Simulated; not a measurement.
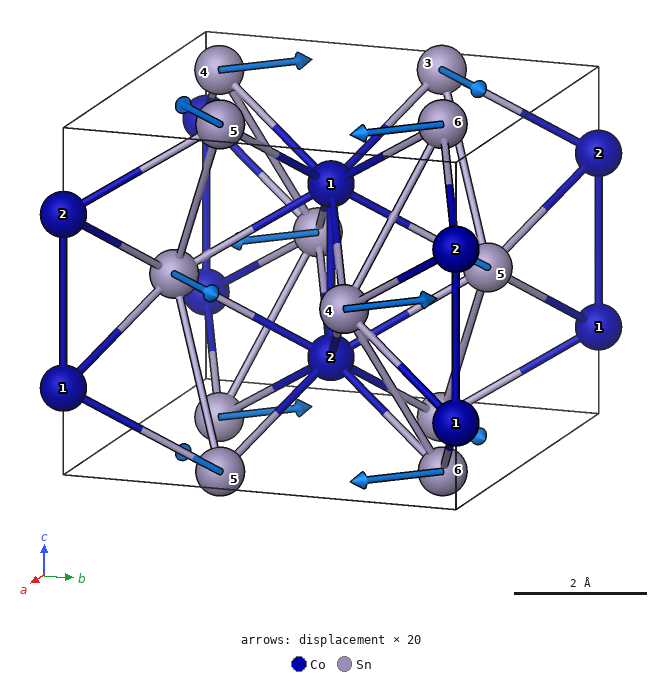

This is a relaxation of a crystal of CoSn2 (set up in I4/mcm). The starting structure is drawn; blue arrows show the displacements (the part carried along by the change of the cell is left out), magnified 20 times.

Style: ball-and-stick. Shown: the conventional cell (2 times the calculation's cell), slightly off an axis. Lengths and directions refer to the drawn axes.

Theory: DFT r2SCAN, scalar-relativistic, plane waves, PAW. Settings: plane-wave cutoff 500 eV; k-point mesh 8 × 8 × 8; occupations gaussian; smearing width 0.1 eV; collinear spin; cell and atoms relaxed; force threshold 0.005 eV/Å; at most 80 steps.

### What happened in the run?

The largest moves relative to the cell, 0.079 Å, are those of Sn3, Sn4, Sn5 and Sn6. Sn4 goes along [−1 1 0]. Co stays in place. The volume changes by −2.2 %, with a = b 6.365 → 6.313 Å (−0.8 %), c 5.457 → 5.425 Å (−0.6 %). Some distances before and after: Sn3–Sn5 2.844 → 2.979 Å, Sn3–Sn5 (another image) 3.192 → 3.092 Å, Co1–Sn3 2.759 → 2.715 Å, Co1–Co2 2.729 → 2.712 Å. The space group stays I4/mcm (No. 140). After 3 accepted moves (5 points after the start) the energy has fallen by 26.8 meV per atom. Largest force component: 0.66 eV/Å at the start, 0.00013 eV/Å at the end. The pressure goes from −2.44 to −0.01 GPa. The line search rejected the trial step at point 1 of the run, counted from 0. At 1 point the geometry stayed and the basis and grid were re-selected for the new cell (energy shift of 0.1 meV per atom at most each time). The program noted that the starting moments weren't kept. Cost: 21 min on 1 thread of Intel(R) Xeon(R) Processor @ 2.70GHz, on a shared host, peak memory 1.2 GiB.
